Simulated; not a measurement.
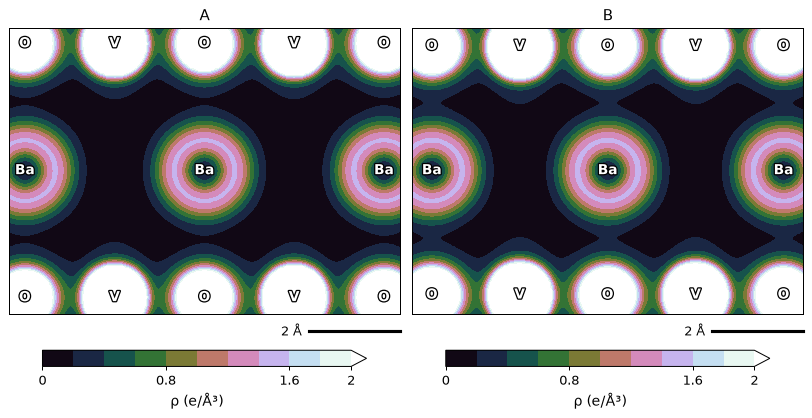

BaVO3. The valence pseudo-density of two cells that differ in size, on the (110) plane of each (indices in the axes of the calculation cell), at one length scale and on one colour scale; one has 11.5 and the other 12.2 Å³ an atom.

Computed with an electronic-structure code, DFT r2SCAN, scalar-relativistic, plane waves, PAW.

The density is the valence pseudo-density of a PAW calculation; it isn't the true density close to the nuclei.

Q: Which is the denser cell? Describe the effect of the change.

A: Panel B is the smaller cell, by 6 % in volume. From the larger cell to the smaller, Ba–O goes from 2.78 to 2.73 Å, and the density at its midpoint from 0.21 to 0.24 e/Å³; V–O goes from 1.97 to 1.93 Å, and the density at its midpoint from 0.65 to 0.72 e/Å³; the pressure goes from 0.0 to 13 GPa.

Wall times with 5 atoms in the input: r2SCAN single point, 41 s; r2SCAN cell relaxation, 2.1 min. They ran on one thread of Arm Neoverse V2. This isn't a like-for-like benchmark. The hosts were shared with other jobs. The program was a development build.
